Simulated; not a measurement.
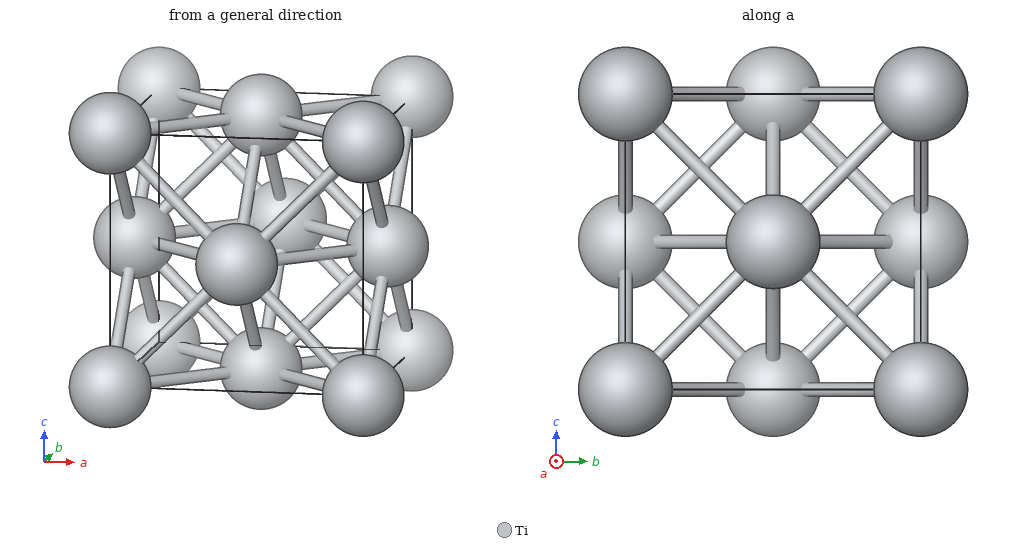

This ball-and-stick model is shown from a general direction and along the a axis. One conventional unit cell is outlined, and atoms on its boundary appear in each equivalent place.

### Determine the atoms per cell.

4 (titanium), counting shared atoms by their share.

### State the lattice type.

Face-centred cubic.

### Name the space group.

Fm-3m (No. 225), with Ti on 4a.

### Which known structure type is this?

Face-centred cubic (Cu type).

### Describe the bonded network.

The bonds build a three-dimensional framework.

The model was built from a structure as deposited in the Crystallography Open Database. The cell was then strained or its atoms displaced on purpose. A calculation with the program used it as input.

At this level of theory the run's own cell isn't at rest (compressed, at 10 GPa), so its distances can differ from those at equilibrium, the more so the softer the solid.

Time and hardware: the PBEsol single point behind this took 0.97 s on 2 threads of AMD EPYC 9R45 (Zen 5), with a peak memory of 0.44 GiB. The host was shared, and the program was a development build.
